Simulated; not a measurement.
Consider ZrIr2.

```
CELL_PARAMETERS angstrom
7.38461 0.00000 0.00000
0.00000 7.38461 0.00000
0.00000 0.00000 7.38461
ATOMIC_POSITIONS crystal
Zr 0.00000 0.00000 0.00000
Zr 0.50000 0.50000 0.00000
Zr 0.50000 0.00000 0.50000
Zr 0.00000 0.50000 0.50000
Zr 0.25000 0.25000 0.25000
Zr 0.75000 0.75000 0.25000
Zr 0.75000 0.25000 0.75000
Zr 0.25000 0.75000 0.75000
Ir 0.62500 0.12500 0.12500
Ir 0.12500 0.62500 0.12500
Ir 0.12500 0.12500 0.62500
Ir 0.62500 0.62500 0.62500
Ir 0.62500 0.37500 0.37500
Ir 0.12500 0.87500 0.37500
Ir 0.12500 0.37500 0.87500
Ir 0.62500 0.87500 0.87500
Ir 0.87500 0.37500 0.12500
Ir 0.37500 0.87500 0.12500
Ir 0.37500 0.37500 0.62500
Ir 0.87500 0.87500 0.62500
Ir 0.87500 0.12500 0.37500
Ir 0.37500 0.62500 0.37500
Ir 0.37500 0.12500 0.87500
Ir 0.87500 0.62500 0.87500
```

Space group Fd-3m; computed without spin polarisation.

These are results of DFT r2SCAN, scalar-relativistic, plane waves, PAW, not measurements.

Predict the valence pseudo-density and electron localisation function between the atoms.

Ir–Ir (2.61 Å): the density is about 0.53 e/Å³ at the midpoint; the ELF is about 0.35 at the midpoint.
Zr–Ir (3.06 Å): the density is about 0.24 e/Å³ at the midpoint; the ELF is about 0.30 at the midpoint.
Zr–Zr (3.20 Å): the density is about 0.13 e/Å³ at the midpoint; the ELF is about 0.10 at the midpoint; no shared electron pair shows on this line.

Does the calculation give a band gap?

It has no gap at the Fermi level at this level of theory.

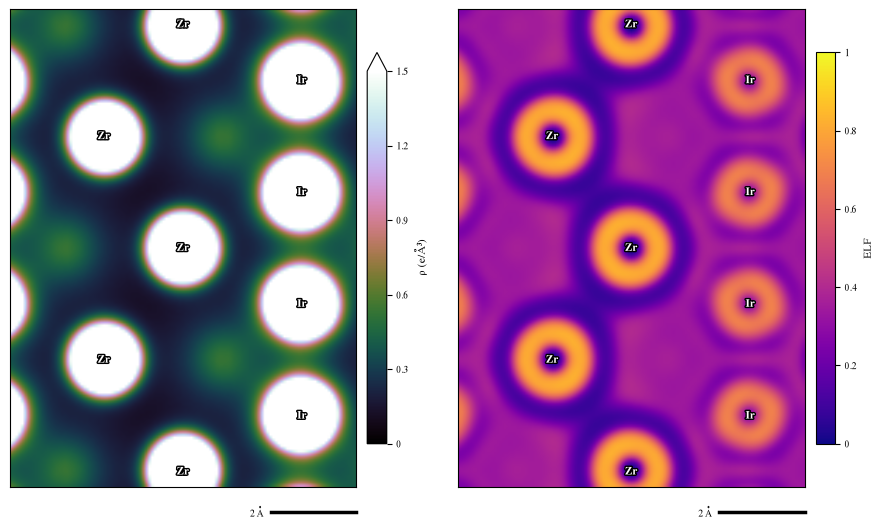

Computed valence pseudo-density and electron localisation function on the (011) plane of the conventional cell, in this order. 

The density is the valence pseudo-density of a PAW calculation; it isn't the true density close to the nuclei.

Timing: a run of the r2SCAN cell relaxation behind this (6 atoms in its input) took 90 s (wall time) on one thread of Arm Neoverse V2, with a peak memory of 0.75 GiB. Launch command: `dft run input.yaml --threads 1 --pin off --max-ram 2560MiB --backend cpu --events-out ev --progress --plain --runs-dir out`. The host was shared, and the program was a development build.
